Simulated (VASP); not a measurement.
Geometry relaxation of Mo2C (part 3 of 3)

The same run, continued: Mo2C (Pbcn, 12 atoms in the cell); Kohn-Sham DFT of a periodic cell, PBEsol, VASP PAW PBE potentials, recommended, no spin polarisation (VASP 6.6.1); cutoff 600 eV, 8×6×8 k-mesh, methfessel-paxton of 0.1 eV. The structure derives from an entry of the Crystallography Open Database.

Geometry of the input (Å; fractional positions):
```
4.7091  0.0000  -0.0000
0.0000  6.0065  0.0000
0.0000  0.0000  5.1784
Mo 0.2458  0.1225  0.0796
Mo 0.2542  0.3775  0.5796
Mo 0.7458  0.3775  0.9204
Mo 0.7542  0.1225  0.4204
Mo 0.7542  0.8775  0.9204
Mo 0.7458  0.6225  0.4204
Mo 0.2542  0.6225  0.0796
Mo 0.2458  0.8775  0.5796
C  0.0000  0.3773  0.2500
C  0.5000  0.1227  0.7500
C  0.0000  0.6227  0.7500
C  0.5000  0.8773  0.2500
```

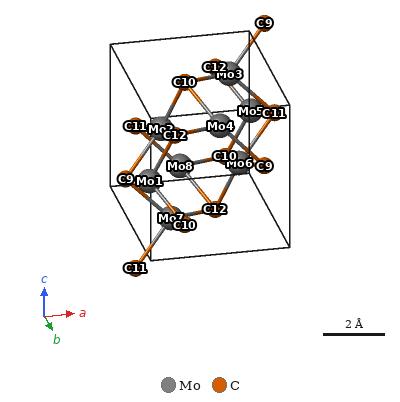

Figure 1. The geometry at step 1 of the log (ball-and-stick view of the cell of the calculation, seen at an oblique angle; bonded neighbours outside the cell are drawn too; atoms are numbered from 1 in the order of the input).

Parts of OUTCAR, continued:
```
 k-point     3 :       0.2500    0.0000    0.0000
  band No.  band energies     occupation
      1     -49.0207      2.00000
      2     -48.9084      2.00000
      3     -48.9029      2.00000
      4     -48.9021      2.00000
      5     -48.8950      2.00000
      6     -48.8649      2.00000
      7     -48.8646      2.00000
      8     -48.8582      2.00000
      9     -23.7045      2.00000
     10     -23.7015      2.00000
     11     -23.5515      2.00000
     12     -23.4903      2.00000
     13     -23.3958      2.00000
     14     -23.3751      2.00000
     15     -23.3095      2.00000
     16     -23.2143      2.00000
     17     -23.1815      2.00000
     18     -23.1754      2.00000
     19     -23.1207      2.00000
     20     -23.0783      2.00000
     21     -23.0355      2.00000
     22     -22.9708      2.00000
     23     -22.9374      2.00000
     24     -22.9367      2.00000
     25     -22.9247      2.00000
     26     -22.8067      2.00000
     27     -22.8050      2.00000
     28     -22.7986      2.00000
     29     -22.7073      2.00000
     30     -22.6727      2.00000
     31     -22.6486      2.00000
     32     -22.6474      2.00000
     33      -0.7650      2.00000
     34       0.4352      2.00000
     35       0.5022      2.00000
     36       0.9515      2.00000
     37       5.2220      2.00000
     38       5.2768      2.00000
     39       5.6458      2.00000
     40       6.2903      2.00000
     41       6.4395      2.00000
     42       6.5253      2.00000
     43       6.7962      2.00000
     44       6.8997      2.00000
     45       7.1253      2.00000
     46       7.5481      2.00000
     47       7.6948      2.00000
     48       8.3144      2.00000
     49       8.5394      2.00000
     50       8.6227      2.00000
     51       8.7293      2.00000
     52       9.0916      2.00000
     53       9.4309      2.00000
     54       9.8289      2.00000
     55       9.8675      2.00000
     56      10.0822      2.00000
     57      10.2809      2.00000
     58      10.3418      2.00000
     59      10.5557      2.00000
     60      10.6174      2.00000
     61      10.8932      2.00000
     62      11.9202      2.00000
     63      12.1006      2.01271
     64      12.2612      1.69889
     65      12.4598     -0.05326
     66      12.5140     -0.01290
     67      12.7326     -0.00000
     68      13.0543     -0.00000
     69      13.2106     -0.00000
     70      13.3909     -0.00000
     71      13.6804     -0.00000
     72      14.1657     -0.00000
     73      14.5551      0.00000
     74      14.8443      0.00000
     75      14.8695      0.00000
     76      14.8804      0.00000

 k-point     4 :       0.3750    0.0000    0.0000
  band No.  band energies     occupation
      1     -48.9944      2.00000
      2     -48.9321      2.00000
      3     -48.8957      2.00000
      4     -48.8932      2.00000
      5     -48.8876      2.00000
      6     -48.8739      2.00000
      7     -48.8724      2.00000
      8     -48.8678      2.00000
      9     -23.7238      2.00000
     10     -23.6386      2.00000
     11     -23.5971      2.00000
     12     -23.5273      2.00000
     13     -23.4137      2.00000
     14     -23.3865      2.00000
     15     -23.3462      2.00000
     16     -23.2152      2.00000
     17     -23.2038      2.00000
     18     -23.1306      2.00000
     19     -23.0735      2.00000
     20     -23.0629      2.00000
     21     -23.0231      2.00000
     22     -22.9639      2.00000
     23     -22.9429      2.00000
     24     -22.8906      2.00000
     25     -22.8583      2.00000
     26     -22.8478      2.00000
     27     -22.8185      2.00000
     28     -22.8120      2.00000
     29     -22.7460      2.00000
     30     -22.6687      2.00000
     31     -22.6492      2.00000
     32     -22.6481      2.00000
     33      -0.3745      2.00000
     34       0.4053      2.00000
     35       0.4546      2.00000
     36       0.5493      2.00000
     37       5.5160      2.00000
     38       5.5608      2.00000
     39       5.8475      2.00000
     40       6.0927      2.00000
     41       6.0928      2.00000
     42       6.5614      2.00000
     43       6.6767      2.00000
     44       6.7628      2.00000
     45       7.3101      2.00000
     46       7.3282      2.00000
     47       7.4054      2.00000
     48       8.1816      2.00000
     49       8.7081      2.00000
     50       8.7281      2.00000
     51       9.0945      2.00000
     52       9.3760      2.00000
     53       9.7989      2.00000
     54       9.9093      2.00000
     55       9.9571      2.00000
     56       9.9596      2.00000
     57      10.1560      2.00000
     58      10.2612      2.00000
     59      10.3708      2.00000
     60      10.5187      2.00000
     61      11.1419      2.00000
     62      11.4697      2.00000
     63      11.7829      2.00000
     64      11.9438      2.00000
     65      12.8697     -0.00000
     66      12.9686     -0.00000
     67      13.0324     -0.00000
     68      13.0522     -0.00000
     69      13.2390     -0.00000
     70      13.5543     -0.00000
     71      13.7195     -0.00000
     72      14.1267     -0.00000
     73      14.4077      0.00000
     74      14.5063      0.00000
     75      14.5119      0.00000
     76      14.6346      0.00000

 k-point     5 :       0.5000    0.0000    0.0000
  band No.  band energies     occupation
      1     -48.9633      2.00000
      2     -48.9633      2.00000
      3     -48.8848      2.00000
      4     -48.8848      2.00000
      5     -48.8822      2.00000
      6     -48.8822      2.00000
      7     -48.8783      2.00000
      8     -48.8783      2.00000
      9     -23.7006      2.00000
     10     -23.7006      2.00000
     11     -23.5446      2.00000
     12     -23.5446      2.00000
     13     -23.4089      2.00000
     14     -23.4089      2.00000
     15     -23.2959      2.00000
     16     -23.2959      2.00000
     17     -23.1775      2.00000
     18     -23.1775      2.00000
     19     -22.9989      2.00000
     20     -22.9989      2.00000
     21     -22.9883      2.00000
     22     -22.9883      2.00000
     23     -22.9613      2.00000
     24     -22.9613      2.00000
     25     -22.8450      2.00000
     26     -22.8450      2.00000
     27     -22.8237      2.00000
     28     -22.8237      2.00000
     29     -22.7040      2.00000
     30     -22.7040      2.00000
     31     -22.6449      2.00000
     32     -22.6449      2.00000
     33       0.0858      2.00000
     34       0.0858      2.00000
     35       0.4144      2.00000
     36       0.4144      2.00000
     37       5.7558      2.00000
     38       5.7558      2.00000
     39       5.8637      2.00000
     40       5.8637      2.00000
     41       6.2325      2.00000
     42       6.2325      2.00000
     43       6.7116      2.00000
     44       6.7116      2.00000
     45       7.2190      2.00000
     46       7.2190      2.00000
     47       7.7676      2.00000
     48       7.7676      2.00000
     49       8.7547      2.00000
     50       8.7547      2.00000
     51       9.5582      2.00000
     52       9.5582      2.00000
     53       9.7843      2.00000
     54       9.7843      2.00000
     55      10.0352      2.00000
     56      10.0352      2.00000
     57      10.2525      2.00000
     58      10.2525      2.00000
     59      10.3644      2.00000
     60      10.3644      2.00000
     61      11.2667      2.00000
     62      11.2667      2.00000
     63      11.4576      2.00000
     64      11.4576      2.00000
     65      13.2883     -0.00000
     66      13.2883     -0.00000
     67      13.3106     -0.00000
     68      13.3106     -0.00000
     69      13.5973     -0.00000
     70      13.5973     -0.00000
     71      13.6046     -0.00000
     72      13.6046     -0.00000
     73      14.3019     -0.00000
     74      14.3019     -0.00000
     75      14.3574      0.00000
     76      14.3574      0.00000

 [... the levels of 18 k-points are left out ...]

 k-point    24 :       0.3750    0.0000    0.1250
  band No.  band energies     occupation
      1     -48.9908      2.00000
      2     -48.9295      2.00000
      3     -48.8973      2.00000
      4     -48.8954      2.00000
      5     -48.8882      2.00000
      6     -48.8738      2.00000
      7     -48.8728      2.00000
      8     -48.8693      2.00000
      9     -23.7166      2.00000
     10     -23.6306      2.00000
     11     -23.6209      2.00000
     12     -23.5259      2.00000
     13     -23.4343      2.00000
     14     -23.3828      2.00000
     15     -23.3564      2.00000
     16     -23.1933      2.00000
     17     -23.1773      2.00000
     18     -23.1044      2.00000
     19     -23.0755      2.00000
     20     -23.0661      2.00000
     21     -23.0109      2.00000
     22     -22.9648      2.00000
     23     -22.9494      2.00000
     24     -22.8952      2.00000
     25     -22.8715      2.00000
     26     -22.8642      2.00000
     27     -22.8137      2.00000
     28     -22.8097      2.00000
     29     -22.7481      2.00000
     30     -22.6714      2.00000
     31     -22.6628      2.00000
     32     -22.6424      2.00000
     33      -0.3421      2.00000
     34       0.3762      2.00000
     35       0.4487      2.00000
     36       0.5424      2.00000
     37       5.5317      2.00000
     38       5.6050      2.00000
     39       5.6873      2.00000
     40       6.1639      2.00000
     41       6.3453      2.00000
     42       6.4475      2.00000
     43       6.7380      2.00000
     44       6.8402      2.00000
     45       7.2768      2.00000
     46       7.2856      2.00000
     47       7.4274      2.00000
     48       8.1064      2.00000
     49       8.6197      2.00000
     50       8.8087      2.00000
     51       8.9450      2.00000
     52       9.3119      2.00000
     53       9.5153      2.00000
     54       9.5983      2.00000
     55       9.9610      2.00000
     56      10.1965      2.00000
     57      10.3150      2.00000
     58      10.3947      2.00000
     59      10.4549      2.00000
     60      10.7506      2.00000
     61      11.1176      2.00000
     62      11.4464      2.00000
     63      11.8467      2.00000
     64      12.0217      2.00040
     65      12.7575     -0.00000
     66      12.7711     -0.00000
     67      13.0142     -0.00000
     68      13.2538     -0.00000
     69      13.2871     -0.00000
     70      13.4358     -0.00000
     71      13.5676     -0.00000
     72      13.9704     -0.00000
     73      14.3456      0.00000
     74      14.3580      0.00000
     75      14.4267      0.00000
     76      14.6726      0.00000

 [... further k-points ...]

------------------------ aborting loop because EDIFF is reached ----------------------------------------

  FORCE on cell =-STRESS in cart. coord.  units (eV):
  Direction    XX          YY          ZZ          XY          YZ          ZX
  --------------------------------------------------------------------------------------
  -------------------------------------------------------------------------------------
  Total       -0.0162771      0.0073584     -0.0297801      0.0000000      0.0000000      0.0000000
  in kB       -0.1779905      0.0804649     -0.3256471      0.0000000      0.0000000      0.0000000
  external PRESSURE =      -0.1410576 kB  Pullay stress =       0.0000000 kB

 VOLUME and BASIS-vectors are now :
 -----------------------------------------------------------------------------
  energy-cutoff  :      600.00
  volume of cell :      146.52
      direct lattice vectors                 reciprocal lattice vectors
     4.709578090  0.000000000  0.000000000     0.212333245  0.000000000  0.000000000
     0.000000000  6.007335479  0.000000000     0.000000000  0.166463152  0.000000000
     0.000000000  0.000000000  5.178766411     0.000000000  0.000000000  0.193096178

 POSITION                                       TOTAL-FORCE (eV/Angst)
 -----------------------------------------------------------------------------------
      1.15733      0.73559      0.41210        -0.002935     -0.002431      0.000971
      1.19746      2.26808      3.00148         0.002935      0.002431      0.000971
      3.51212      2.26808      4.76667        -0.002935      0.002431     -0.000971
      3.55225      0.73559      2.17728         0.002935     -0.002431     -0.000971
      3.55225      5.27175      4.76667         0.002935      0.002431     -0.000971
      3.51212      3.73926      2.17728        -0.002935     -0.002431     -0.000971
      1.19746      3.73926      0.41210         0.002935     -0.002431      0.000971
      1.15733      5.27175      3.00148        -0.002935      0.002431      0.000971
      0.00000      2.26637      1.29469         0.000000     -0.001961      0.000000
      2.35479      0.73730      3.88407         0.000000      0.001961      0.000000
      0.00000      3.74096      3.88407        -0.000000      0.001961     -0.000000
      2.35479      5.27004      1.29469         0.000000     -0.001961      0.000000
 -----------------------------------------------------------------------------------
    total drift:                               -0.000000     -0.000000      0.000000

  FREE ENERGIE OF THE ION-ELECTRON SYSTEM (eV)
  ---------------------------------------------------
  free  energy   TOTEN  =      -135.1486481924 eV

  energy  without entropy=     -135.1480565614  energy(sigma->0) =     -135.14845098

 reached required accuracy - stopping structural energy minimisation
```

CONTCAR:
```
Mo2C
   1.00000000000000
     4.7095780902406643    0.0000000000000000    0.0000000000000000
     0.0000000000000000    6.0073354788427400    0.0000000000000000
     0.0000000000000000    0.0000000000000000    5.1787664111435987
  Mo              C
     8     4
Direct
     0.2457401312136636    0.1224484693324134    0.0795748872398350
     0.2542598687863364    0.3775515306675866    0.5795748872398350
     0.7457401312136636    0.3775515306675866    0.9204251127601650
     0.7542598687863364    0.1224484693324134    0.4204251127601650
     0.7542598687863364    0.8775515306675866    0.9204251127601650
     0.7457401312136636    0.6224484693324134    0.4204251127601650
     0.2542598687863364    0.6224484693324134    0.0795748872398350
     0.2457401312136636    0.8775515306675866    0.5795748872398350
     0.0000000000000000    0.3772672218451065    0.2500000000000000
     0.5000000000000000    0.1227327781548935    0.7500000000000000
     0.0000000000000000    0.6227327781548935    0.7500000000000000
     0.5000000000000000    0.8772672218451065    0.2500000000000000

  0.00000000E+00  0.00000000E+00  0.00000000E+00
  0.00000000E+00  0.00000000E+00  0.00000000E+00
  0.00000000E+00  0.00000000E+00  0.00000000E+00
  0.00000000E+00  0.00000000E+00  0.00000000E+00
  0.00000000E+00  0.00000000E+00  0.00000000E+00
  0.00000000E+00  0.00000000E+00  0.00000000E+00
  0.00000000E+00  0.00000000E+00  0.00000000E+00
  0.00000000E+00  0.00000000E+00  0.00000000E+00
  0.00000000E+00  0.00000000E+00  0.00000000E+00
  0.00000000E+00  0.00000000E+00  0.00000000E+00
  0.00000000E+00  0.00000000E+00  0.00000000E+00
  0.00000000E+00  0.00000000E+00  0.00000000E+00
```

Trajectory as extended XYZ (Å, eV, eV/Å), 3 frames, from step=0 to step=2:
```
12
Lattice="4.7091 0.0000 0.0000 0.0000 6.0065 0.0000 0.0000 0.0000 5.1784" Properties=species:S:1:pos:R:3:forces:R:3 step=0 energy=-135.14863
Mo    1.1573    0.7355    0.4121   -0.0061  -0.0013   0.0012
Mo    1.1972    2.2677    3.0013    0.0061   0.0013   0.0012
Mo    3.5118    2.2677    4.7663   -0.0061   0.0013  -0.0012
Mo    3.5518    0.7355    2.1771    0.0061  -0.0013  -0.0012
Mo    3.5518    5.2710    4.7663    0.0061   0.0013  -0.0012
Mo    3.5118    3.7387    2.1771   -0.0061  -0.0013  -0.0012
Mo    1.1972    3.7387    0.4121    0.0061  -0.0013   0.0012
Mo    1.1573    5.2710    3.0013   -0.0061   0.0013   0.0012
C     0.0000    2.2661    1.2946    0.0000  -0.0036   0.0000
C     2.3545    0.7371    3.8838    0.0000   0.0036   0.0000
C     0.0000    3.7404    3.8838    0.0000   0.0036   0.0000
C     2.3545    5.2693    1.2946    0.0000  -0.0036   0.0000
12
Lattice="4.7107 0.0000 0.0000 0.0000 6.0093 0.0000 0.0000 0.0000 5.1796" Properties=species:S:1:pos:R:3:forces:R:3 step=1 energy=-135.14856
Mo    1.1574    0.7358    0.4122    0.0041  -0.0049   0.0005
Mo    1.1979    2.2689    3.0020   -0.0041   0.0049   0.0005
Mo    3.5127    2.2689    4.7674    0.0041   0.0049  -0.0005
Mo    3.5533    0.7358    2.1776   -0.0041  -0.0049  -0.0005
Mo    3.5533    5.2735    4.7674   -0.0041   0.0049  -0.0005
Mo    3.5127    3.7404    2.1776    0.0041  -0.0049  -0.0005
Mo    1.1979    3.7404    0.4122   -0.0041  -0.0049   0.0005
Mo    1.1574    5.2735    3.0020    0.0041   0.0049   0.0005
C     0.0000    2.2670    1.2949    0.0000   0.0016   0.0000
C     2.3553    0.7377    3.8847    0.0000  -0.0016   0.0000
C     0.0000    3.7423    3.8847    0.0000  -0.0016   0.0000
C     2.3553    5.2716    1.2949    0.0000   0.0016   0.0000
12
Lattice="4.7096 0.0000 0.0000 0.0000 6.0073 0.0000 0.0000 0.0000 5.1788" Properties=species:S:1:pos:R:3:forces:R:3 step=2 energy=-135.14865
Mo    1.1573    0.7356    0.4121   -0.0029  -0.0024   0.0010
Mo    1.1975    2.2681    3.0015    0.0029   0.0024   0.0010
Mo    3.5121    2.2681    4.7667   -0.0029   0.0024  -0.0010
Mo    3.5522    0.7356    2.1773    0.0029  -0.0024  -0.0010
Mo    3.5522    5.2717    4.7667    0.0029   0.0024  -0.0010
Mo    3.5121    3.7393    2.1773   -0.0029  -0.0024  -0.0010
Mo    1.1975    3.7393    0.4121    0.0029  -0.0024   0.0010
Mo    1.1573    5.2717    3.0015   -0.0029   0.0024   0.0010
C     0.0000    2.2664    1.2947    0.0000  -0.0020   0.0000
C     2.3548    0.7373    3.8841    0.0000   0.0020   0.0000
C     0.0000    3.7410    3.8841    0.0000   0.0020   0.0000
C     2.3548    5.2700    1.2947    0.0000  -0.0020   0.0000
```

Summary:

| quantity | value |
| --- | --- |
| outcome | converged |
| space group (tolerance 0.01 Å) | Pbcn (60) |
| electrons treated | 128 |
| free energy | −135.1486 eV |
| Fermi energy | 12.308 eV |
| gap on the k-point mesh | none (metallic) |
| pressure | −0.01 GPa |
| final volume | 146.52 Å³ |
| largest force (length of the vector) at the end | 0.004 eV/Å |
| final cell | a = 4.710 Å, b = 6.007 Å, c = 5.179 Å, α = 90.00°, β = 90.00°, γ = 90.00° |
| hardware | 4 threads of Intel Xeon (Sapphire Rapids), 64 GiB of memory available, shared host |
| wall time | 9.8 min (CPU time 39 min) |
| peak memory | 0.93 GiB |
